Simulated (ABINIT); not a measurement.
Phonons q calculation, with input and output: AlCo (part 2 of 2)

Continued. System: AlCo (2 atoms in the cell). Method: Kohn-Sham DFT of a periodic cell, LDA-PZ, DFT+U, JTH PAW LDA v2.0 (ABINIT 10.8.3); cutoff 707.5 eV, 8×8×8 k-mesh, fermi-dirac of 0.2 eV, collinear spins. The structure derives from a Materials Project entry.

Geometry of the input (Å; fractional positions):
```
2.8194  0.0000  0.0000
0.0000  2.8194  0.0000
0.0000  0.0000  2.8194
Co 0.5000  0.5000  0.5000
Al 0.0000  0.0000  0.0000
```

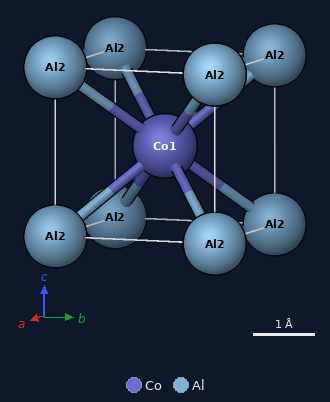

Fig. 1: The structure (ball-and-stick view of the cell of the calculation, seen slightly off an axis; atoms are numbered from 1 in the order of the input).

### Log, continued
```
                       0.000000  0.000000  0.000000  0.000000  0.000000  0.000000
                       0.000000
                       1.000000  1.000000  1.000000  1.000000  1.000000  1.000000
                       1.000000  1.000000  1.000000  1.000000  0.000000  0.000000
                       0.000000  0.000000  0.000000  0.000000  0.000000  0.000000
                       0.000000
                       1.000000  1.000000  1.000000  1.000000  1.000000  1.000000
                       1.000000  1.000000  1.000000  1.000000  0.000000  0.000000
                       0.000000  0.000000  0.000000  0.000000  0.000000  0.000000
                       0.000000
                       1.000000  1.000000  1.000000  1.000000  1.000000  1.000000
                       1.000000  1.000000  1.000000  1.000000  0.000000  0.000000
                       0.000000  0.000000  0.000000  0.000000  0.000000  0.000000
                       0.000000
                       1.000000  1.000000  1.000000  1.000000  1.000000  1.000000
                       1.000000  1.000000  1.000000  1.000000  0.000000  0.000000
                       0.000000  0.000000  0.000000  0.000000  0.000000  0.000000
                       0.000000
                       1.000000  1.000000  1.000000  1.000000  1.000000  1.000000
                       1.000000  1.000000  1.000000  1.000000  0.000000  0.000000
                       0.000000  0.000000  0.000000  0.000000  0.000000  0.000000
                       0.000000
                       1.000000  1.000000  1.000000  1.000000  1.000000  1.000000
                       1.000000  1.000000  1.000000  1.000000  0.000000  0.000000
                       0.000000  0.000000  0.000000  0.000000  0.000000  0.000000
                       0.000000
                       1.000000  1.000000  1.000000  1.000000  1.000000  1.000000
                       1.000000  1.000000  1.000000  1.000000  0.000000  0.000000
                       0.000000  0.000000  0.000000  0.000000  0.000000  0.000000
                       0.000000
                       1.000000  1.000000  1.000000  1.000000  1.000000  1.000000
                       1.000000  1.000000  1.000000  1.000000  0.000000  0.000000
                       0.000000  0.000000  0.000000  0.000000  0.000000  0.000000
                       0.000000
                       1.000000  1.000000  1.000000  1.000000  1.000000  1.000000
                       1.000000  1.000000  1.000000  1.000000  0.000000  0.000000
                       0.000000  0.000000  0.000000  0.000000  0.000000  0.000000
                       0.000000
                       1.000000  1.000000  1.000000  1.000000  1.000000  1.000000
                       1.000000  1.000000  1.000000  1.000000  0.000000  0.000000
                       0.000000  0.000000  0.000000  0.000000  0.000000  0.000000
                       0.000000
                       1.000000  1.000000  1.000000  1.000000  1.000000  1.000000
                       1.000000  1.000000  1.000000  1.000000  0.000000  0.000000
                       0.000000  0.000000  0.000000  0.000000  0.000000  0.000000
                       0.000000
                       1.000000  1.000000  1.000000  1.000000  1.000000  1.000000
                       1.000000  1.000000  1.000000  1.000000  0.000000  0.000000
                       0.000000  0.000000  0.000000  0.000000  0.000000  0.000000
                       0.000000
                       1.000000  1.000000  1.000000  1.000000  1.000000  1.000000
                       1.000000  1.000000  1.000000  1.000000  0.000000  0.000000
                       0.000000  0.000000  0.000000  0.000000  0.000000  0.000000
                       0.000000
                       1.000000  1.000000  1.000000  1.000000  1.000000  1.000000
                       1.000000  1.000000  1.000000  1.000000  0.000000  0.000000
                       0.000000  0.000000  0.000000  0.000000  0.000000  0.000000
                       0.000000
                       1.000000  1.000000  1.000000  1.000000  1.000000  1.000000
                       1.000000  1.000000  1.000000  1.000000  0.000000  0.000000
                       0.000000  0.000000  0.000000  0.000000  0.000000  0.000000
                       0.000000
                       1.000000  1.000000  1.000000  1.000000  1.000000  1.000000
                       1.000000  1.000000  1.000000  1.000000  0.000000  0.000000
                       0.000000  0.000000  0.000000  0.000000  0.000000  0.000000
                       0.000000
                       1.000000  1.000000  1.000000  1.000000  1.000000  1.000000
                       1.000000  1.000000  1.000000  1.000000  0.000000  0.000000
                       0.000000  0.000000  0.000000  0.000000  0.000000  0.000000
                       0.000000
                       1.000000  1.000000  1.000000  1.000000  1.000000  1.000000
                       1.000000  1.000000  1.000000  1.000000  0.000000  0.000000
                       0.000000  0.000000  0.000000  0.000000  0.000000  0.000000
                       0.000000
                       1.000000  1.000000  1.000000  1.000000  1.000000  1.000000
                       1.000000  1.000000  1.000000  1.000000  0.000000  0.000000
                       0.000000  0.000000  0.000000  0.000000  0.000000  0.000000
                       0.000000
                       1.000000  1.000000  1.000000  1.000000  1.000000  1.000000
                       1.000000  1.000000  1.000000  1.000000  0.000000  0.000000
                       0.000000  0.000000  0.000000  0.000000  0.000000  0.000000
                       0.000000
                       1.000000  1.000000  1.000000  1.000000  1.000000  1.000000
                       1.000000  1.000000  1.000000  1.000000  0.000000  0.000000
                       0.000000  0.000000  0.000000  0.000000  0.000000  0.000000
                       0.000000
                       1.000000  1.000000  1.000000  1.000000  1.000000  1.000000
                       1.000000  1.000000  1.000000  1.000000  0.000000  0.000000
                       0.000000  0.000000  0.000000  0.000000  0.000000  0.000000
                       0.000000
                       1.000000  1.000000  1.000000  1.000000  1.000000  1.000000
                       1.000000  1.000000  1.000000  1.000000  0.000000  0.000000
                       0.000000  0.000000  0.000000  0.000000  0.000000  0.000000
                       0.000000
                       1.000000  1.000000  1.000000  1.000000  1.000000  1.000000
                       1.000000  1.000000  1.000000  1.000000  0.000000  0.000000
                       0.000000  0.000000  0.000000  0.000000  0.000000  0.000000
                       0.000000
                       1.000000  1.000000  1.000000  1.000000  1.000000  1.000000
                       1.000000  1.000000  1.000000  1.000000  0.000000  0.000000
                       0.000000  0.000000  0.000000  0.000000  0.000000  0.000000
                       0.000000
                       prtocc : prtvol=0, do not print more k-points.
           occopt           3
        optdriver1          0
        optdriver2          1
        pawecutdg      4.80000000E+01 Hartree
           prtden           0
        prtebands           0
           prteig           0
            prtwf1          1
            prtwf2          0
              qpt1     0.00000000E+00  0.00000000E+00  0.00000000E+00
              qpt2     5.00000000E-01  5.00000000E-01  0.00000000E+00
           rfphon1          0
           rfphon2          1
            rprim      5.3278999018E+00  0.0000000000E+00  0.0000000000E+00
                       0.0000000000E+00  5.3278999018E+00  0.0000000000E+00
                       0.0000000000E+00  0.0000000000E+00  5.3278999018E+00
          spgroup         221
           spinat      0.0000000000E+00  0.0000000000E+00  2.0000000000E+00
                       0.0000000000E+00  0.0000000000E+00  0.0000000000E+00
           tolvrs1     1.00000000E-11
           tolvrs2     1.00000000E-09
           tolwfr1     1.00000000E-14
           tolwfr2     0.00000000E+00
           tsmear      7.34986444E-03 Hartree
            typat      1  2
            upawu      2.57245255E-01  0.00000000E+00 Hartree
          usepawu           1
           useylm           1
                       outvars : Printing only first  50 k-points.
           xangst      1.4097016040E+00  1.4097016040E+00  1.4097016040E+00
                       0.0000000000E+00  0.0000000000E+00  0.0000000000E+00
            xcart      2.6639499509E+00  2.6639499509E+00  2.6639499509E+00
                       0.0000000000E+00  0.0000000000E+00  0.0000000000E+00
             xred      5.0000000000E-01  5.0000000000E-01  5.0000000000E-01
                       0.0000000000E+00  0.0000000000E+00  0.0000000000E+00
            znucl       27.00000   13.00000

================================================================================

 chkinp: Checking input parameters for consistency, jdtset=   1.

 chkinp: Checking input parameters for consistency, jdtset=   2.

 chkdpr: ERROR -
  Context : the value of the variable usepawu is   1.
  The value of the input variable norm(qpt) is  5.000000000000E-01,
  while it must be equal to   0.000000000000E+00.
  Action: you should change the input variables norm(qpt) or usepawu.

Checking consistency of input data against itself revealed some problem(s).
So, stopping. The details of the problem(s) are given in the error file or the standard output file (= "log" file).
In parallel, the details might not even be printed there. Then, try running in sequential to see the details.

--- !ERROR
message: |
    Checking consistency of input data against itself gave 1 inconsistency.
    The details of the problem can be FOUND ABOVE (or in output or log file).
    In parallel, the details might not even be printed there. Then, try running in sequential to see the details.
...

--- !ERROR
message: |
    Checking consistency of input data against itself gave 1 inconsistency.
    The details of the problem can be FOUND ABOVE (or in output or log file).
    In parallel, the details might not even be printed there. Then, try running in sequential to see the details.
...
```

### Outcome

- outcome: refused by the program
- space group (tolerance 0.01 Å): Pm-3m (221)
- hardware: 4 threads of Arm Neoverse V1, 112 GiB of memory available, shared host

### Diagnosis

The program refused the input: “Context : the value of the variable usepawu is 1. The value of the input variable norm(qpt) is 5.000000000000E-01, while it must be equal to 0.000000000000E+00. Action: you should change the input variables norm(qpt) or usepawu.”

Hardware: 4 MPI ranks of Arm Neoverse V1. The command was `mpirun --bind-to none -np 4 abinit run.abi > log 2>&1`.
